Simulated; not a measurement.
Ti3SiC2 (space group P6_3/mmc, No. 194): the end point of a relaxation with DFT PBE+D3(BJ), scalar-relativistic, plane waves, PAW.

```cif
data_structure
_symmetry_space_group_name_H-M 'P6_3/mmc'
_symmetry_Int_Tables_number 194
_cell_length_a 3.0371
_cell_length_b 3.0371
_cell_length_c 17.5350
_cell_angle_alpha 90.000
_cell_angle_beta 90.000
_cell_angle_gamma 120.000
_cell_volume 140.07
loop_
_atom_site_label
_atom_site_type_symbol
_atom_site_symmetry_multiplicity
_atom_site_Wyckoff_symbol
_atom_site_fract_x
_atom_site_fract_y
_atom_site_fract_z
_atom_site_occupancy
Ti1 Ti 2 a 0.00000 0.00000 0.00000 1
Ti2 Ti 4 f 0.66667 0.33333 0.13555 1
Si1 Si 2 b 0.00000 0.00000 0.25000 1
C1 C 4 f 0.33333 0.66667 0.07241 1
```

Describe how the polyhedra about Ti are linked (bonds: C–Ti below 2.4 Å and Si–Ti below 3 Å).

Ti(2a): TiC6 octahedron, sharing edges with twelve neighbours and corners with six neighbours; Ti(4f): TiSi3C3 octahedron, sharing edges with nine neighbours, corners with nine neighbours and a face with one neighbour.

They form a three-dimensional framework of corner-, edge- and face-sharing octahedra.

Centre to centre across a shared edge: 2.95 to 3.04 Å; across a shared corner: 4.24 to 5.03 Å; across a shared face: 4.01 Å.

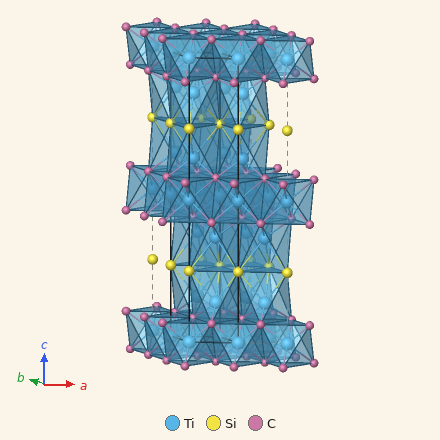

Polyhedra are drawn about Ti (bonds: C–Ti below 2.4 Å and Si–Ti below 3 Å); other atoms are plain spheres.

Time and hardware: the PBE+D3(BJ) cell relaxation behind this (12 atoms in its input) took 9.6 s of wall time on 4 threads of AMD EPYC 9R45 (Zen 5), with a peak memory of 0.82 GiB. The command was `dft run input.yaml --threads 4 --pin off --max-ram 11264MiB --backend cpu --events-out ev --progress --plain --runs-dir out`. The host was shared with other jobs. The program was a development build.
